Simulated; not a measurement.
# HfTe$_{2}$: band-structure calculation (part 1 of 2)

- system: HfTe$_{2}$ (3 atoms in the cell)
- method: DFT HSE06, scalar-relativistic, plane waves, PAW, no spin polarisation (unnamed code)

The structure derives from a Materials Project entry. Figures and captions count atoms from 1; the log counts them from 0 in places.

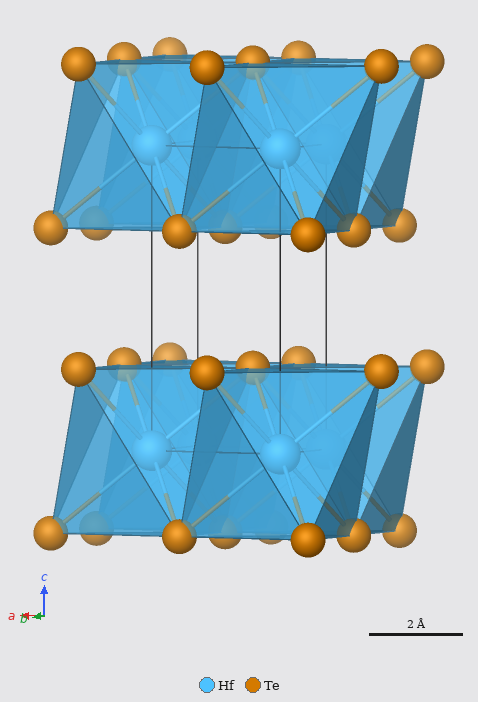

Fig. 1: The input geometry (polyhedral view of the cell of the calculation, seen at an oblique angle; polyhedra are completed across the faces of the cell).

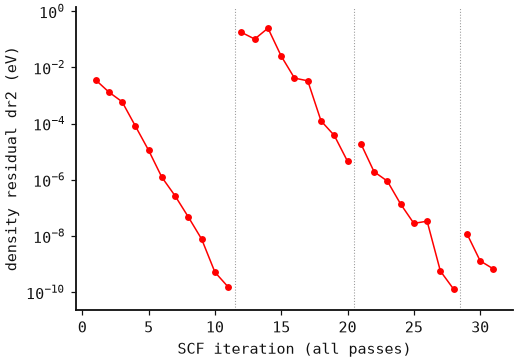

Fig. 2: Convergence of the self-consistent field: density residual dr2 against the SCF iteration. The run starts with a semilocal functional; after that each stretch between dotted lines is one SCF of the hybrid functional between two exact rebuilds of the exchange operator by the outer loop. Early passes are stopped at a loose threshold. The passes take 11, 9, 8 and 3 iterations.

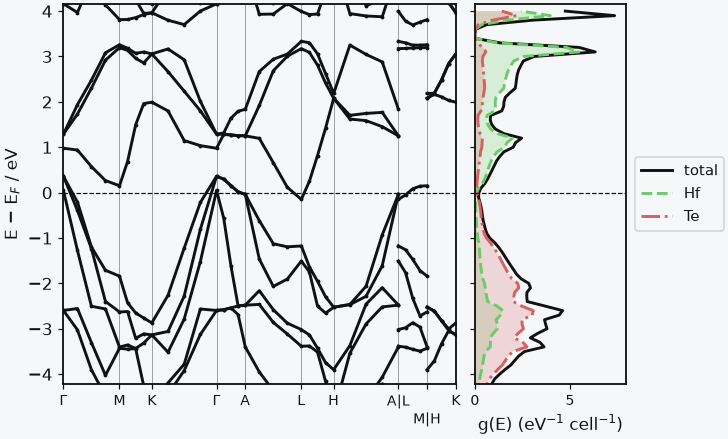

Fig. 3: Band structure along Γ–M–K–Γ–A–L–H–A|L–M|H–K and density of states (projected on Löwdin-orthogonalised atomic shells), with energies from the Fermi level. Bands cross the Fermi level: a metal at this level of theory.

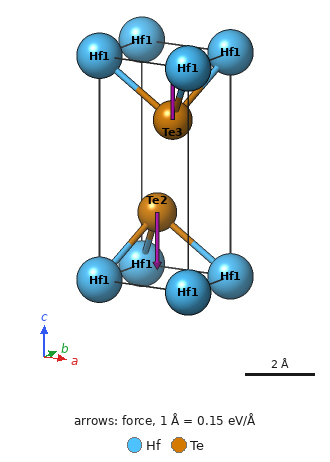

Fig. 4: Forces on the atoms as pink arrows (ball-and-stick view of the cell of the calculation, seen slightly off an axis; atoms are numbered from 1 in the order of the input). The largest act on Te2, Te3 (0.26 eV/Å). The geometry is not a stationary point of this energy.

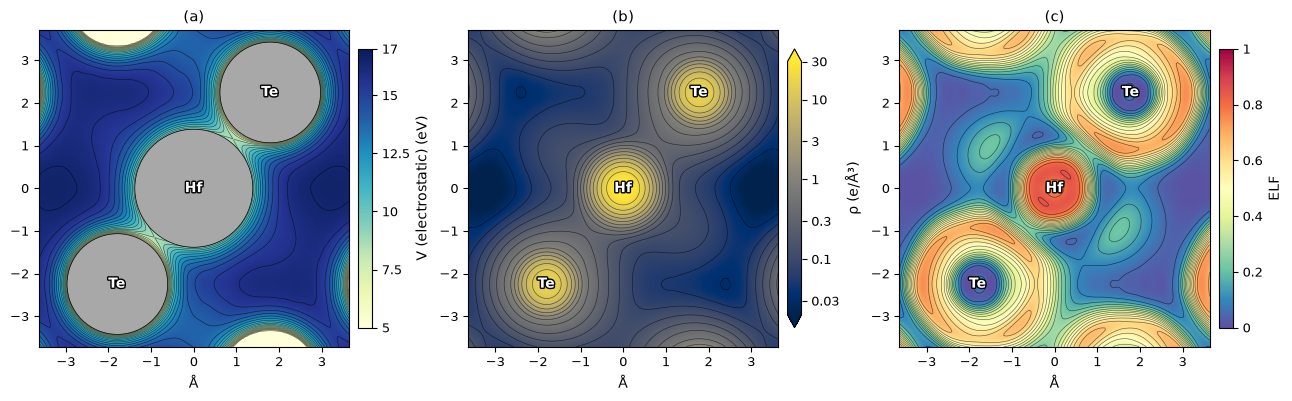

Fig. 5: (a) electrostatic potential (local pseudopotential plus Hartree) felt by an electron; (b) valence pseudo-density; (c) electron localisation function on the (110) plane of the conventional cell. Grey discs, where drawn, cover atomic cores. Atoms in the plane: Hf and Te. Hf–Te (2.87 Å): ρ is about 0.37 e/Å³ halfway; the ELF is about 0.60 at the midpoint (a polar contact without a shared pair, in a metal). Away from the nuclei the density in this plane falls to 0.01 e/Å³ at its lowest. The strong features right at Hf lie inside the PAW spheres (semicore, d or f shells) and say nothing about bonding. Outside the cores the potential energy rises away from the atoms and is highest about 2.7 Å from the nearest atoms; outside the discs it spans about 11 eV, and its zero is arbitrary. The plotted fields are those of the smooth pseudo-waves, so they aren't physical inside the PAW spheres.

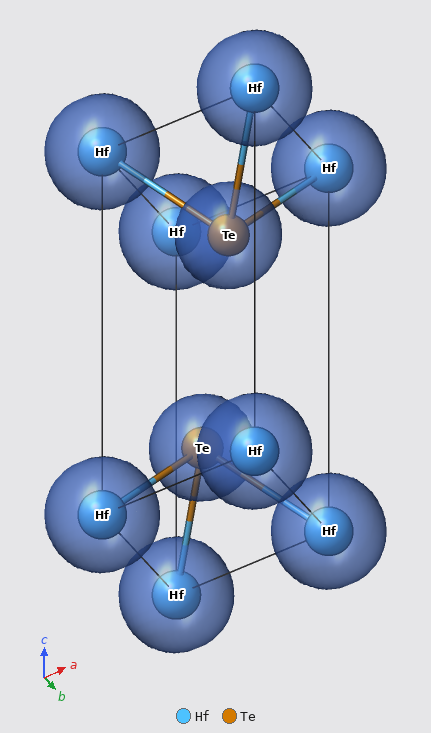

Fig. 6: Isosurface of the valence electron density at 0.8 e/Å³ (blue), seen at an oblique angle. Sticks mark near contacts. The outline is the cell set on symmetry axes. At this value the density breaks into separate islands; it holds about 75 % of the electrons treated as valence (semicore included). It is pinched off along the Hf–Te (2.87 Å) contacts. On the grid the lowest density along these lines, outside the cores, is 0.35 e/Å³ (Hf–Te, 2.87 Å).

These pictures come from the run below.

Input file:
```yaml
crystal:
  lattice:
    - [3.8886405146, 0.0, 0.0]
    - [-1.9443202573, 3.3676614718, 0.0]
    - [0.0, 0.0, 6.5687985237]
  atoms:
    - { symbol: Hf, position: [0.0, 0.0, 0.0] }
    - { symbol: Te, position: [0.3333333333, 0.6666666667, 0.2727777151] }
    - { symbol: Te, position: [0.6666666667, 0.3333333333, 0.7272222849] }
basis:
  ecutwfc: 420
kpoints:
  mp_grid: { grid: [9, 9, 4] }
  band_path:
    path:
      - [[0.0, 0.0, 0.0], [0.5, 0.0, 0.0], [0.33333333, 0.33333333, 0.0], [0.0, 0.0, 0.0], [0.0, 0.0, 0.5], [0.5, 0.0, 0.5], [0.33333333, 0.33333333, 0.5], [0.0, 0.0, 0.5]]
      - [[0.5, 0.0, 0.5], [0.5, 0.0, 0.0]]
      - [[0.33333333, 0.33333333, 0.5], [0.33333333, 0.33333333, 0.0]]
    npoints: 4
hamiltonian:
  xc: hse06
scf:
  occupations: { method: gaussian, width: 0.1 }
output:
  forces: true
  stress: true
  eigenvalues: true
  populations: true
  dos: { projected: true, de: 0.02 }
  bader: false
  write_density: true
  write_potential: true
  elf: true
  volumetric_format: npy
```

Command:
```bash
dft run input.yaml --threads 4 --pin off --max-ram 10240MiB --backend cpu --events-out ev --progress --plain --runs-dir out
```

The program's output:
```
Warning: output.stress: scf.convergence.dr2_threshold = 1e-7 eV (the SCF's general default) is looser than the 3e-10 eV advised for a printed stress (1e-10 eV for each atom of the cell: 3). What an SCF threshold leaves in a stress goes as its square root, and in the free energy as the threshold itself, and one threshold admits the most on a small cell: of the crystals measured, under no hybrid functional and no lock of the moments, on runs that ended without the residual-converged pass, on stresses that held no estimate of that error, the worst erred by over 100 MPa in a component at 1e-7 eV an atom and by under 5 at 1e-10. Set scf.convergence.dr2_threshold to 3e-10 eV or tighter. The threshold is an SCF's pass mark: one that does not reach it within its budget of iterations ends unconverged, or closes short of it on a stop that the run arms, and scf.convergence.dr2_threshold's page says what that costs each kind of run
Warning: output.stress: scf.exx.energy_threshold = 1e-6 eV is looser than the 3e-8 eV advised for a stress under a hybrid functional (1e-8 eV for each atom of the cell: 3). Every SCF of the exchange loop can meet its threshold on dr2 while the loop round them stops early: no threshold on dr2 bounds what that leaves in the stress. Set scf.exx.energy_threshold to 3e-8 eV or tighter. The threshold is the loop's pass mark: a loop that does not reach it within its budget of cycles ends unconverged, and scf.exx.energy_threshold's page has the law
Engine: dft, x86_64-unknown-linux-gnu
Pseudopotentials: kind: paw
Pseudopotential: Hf, paw, valence charge 26, recommended cutoff 420 eV (normal), Hf.paw
Pseudopotential: Te, paw, valence charge 16, recommended cutoff 420 eV (normal), Te.paw
Functional definition: HSE06
  parameter a = 0.25
  parameter omega = 0.11/bohr
  exchange = pbe_x - a*pbe_x_sr(omega) + a*exact_x_sr(omega)
  correlation = pbe_c
Crystal: 3 atoms, lattice volume = 86.023 Å³
Basis set: ecut = 420 eV, 1689 PW (Γ), exchange–correlation on 54×54×90 points (8 copies of the dense FFT grid, shifted against one another)
Bands: 35, of which v1, the nominal top of the filled ones, is band 29 counted from 1 (28 counted from 0)
Symmetry: 12 space group operations
Space group: P-3m1 (ITA 164), of the structure as read, at distance tolerance 4.4e-5 Å
k-points: 43 of 324
Non-local potential: Hf, projectors of the file, l = 0: 3, l = 1: 2, l = 2: 2, l = 3: 3
Non-local potential: Te, projectors of the file, l = 0: 2, l = 1: 2, l = 2: 2, l = 3: 2
PAW form: soft (Blöchl's): semilocal exchange-correlation on the pseudo side does not see the compensation charge
PAW frozen core: Hf, regenerated for the run's functional, and the local potential with it (the file was generated under x = pbe(κ = 0.804, μ = 0.2195149727645171), c = pbe(β = 0.06672455060314922))
PAW frozen core: Te, regenerated for the run's functional, and the local potential with it (the file was generated under x = pbe(κ = 0.804, μ = 0.2195149727645171), c = pbe(β = 0.06672455060314922))
PAW one-centre angular grid: Hf, 590 points (default); XC on 64 Gauss nodes
PAW one-centre angular grid: Te, 590 points (default); XC on 64 Gauss nodes
Initial density: superposition of atomic densities (neutral atoms: chi_scale 0, normalization atom), corrected by the library's trained network
Initial wavefunctions: pseudopotential atomic-orbital guess
Functional: x = pbe(κ = 0.804, μ = 0.2195149727645171), c = pbe(β = 0.06672455060314922), warm-up for x = pbe(κ = 0.804, μ = 0.2195149727645171) + 0.25 (exact − pbe) at short range (hse, ω = 0.20786987370883472 Å⁻¹), c = pbe(β = 0.06672455060314922); HSE06 as pw.x's `hse` composes it (authors' and Libxc's form: `xc: wpbeh`)
```

The HSE06 single point behind this (3 atoms in its input) needed 58 min of wall time on 4 threads of AMD EPYC (Zen 3), with a peak memory of 5 GiB. The host was shared, so the time is rough. The unnamed code was a development build.
